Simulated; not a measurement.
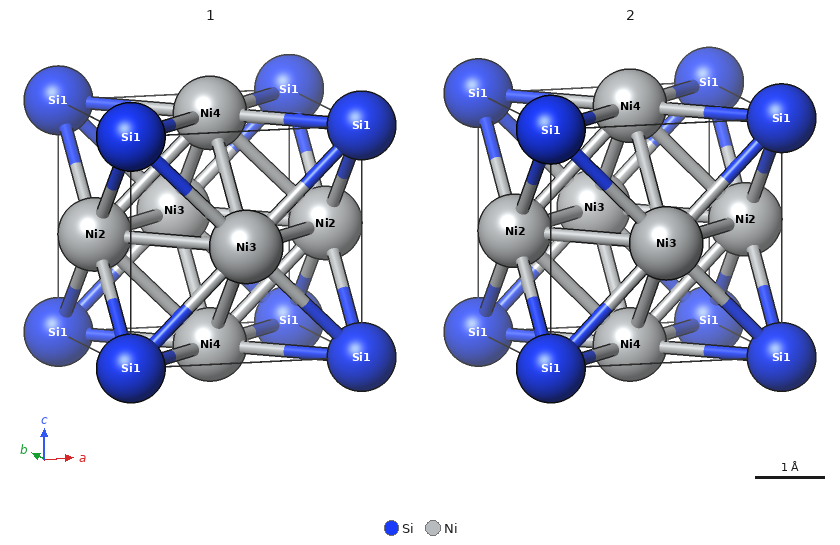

Two geometries of a crystal of SiNi3 (set up in Pm-3m): one is the relaxed structure, the other was perturbed away from it. The picture is a ball-and-stick view of the cell of the calculation, seen slightly off an axis.

These are results of an electronic-structure code, DFT PBE, scalar-relativistic, plane waves, PAW, not measurements. Set-up: plane-wave cutoff 420 eV; k-point mesh 14 × 14 × 14; occupations gaussian; smearing width 0.1 eV; no spin polarisation.

Which one is perturbed?

Structure 1 is the perturbed one. Strain along c alone, −3.0 %, is applied. Symmetry leaves the atoms no freedom, so this is a single point. Energy change: +10.0 meV per atom. Pressure: 0.0 GPa before, 7.1 GPa after. The principal stresses (compression positive) are 10.3 GPa along c and 5.5 GPa across it. All forces vanish by symmetry. Near-neighbour distances before and after: Ni–Si 2.479 → 2.442 to 2.479 Å, Ni–Ni 2.479 → 2.442 to 2.479 Å. The space group (tolerance 0.01 Å) goes from Pm-3m (No. 221) to P4/mmm (No. 123).

Limits of the set-up: an element that often carries a moment was run without spin polarisation.

Of two of the runs behind this (PBE single point; inputs of 4 atoms), the shorter took 7.1 s of wall time and the longer 9.1 s, on one thread of Arm Neoverse V2 or Intel Xeon 6975P-C (Granite Rapids). The hosts were shared, and the program was a development build.
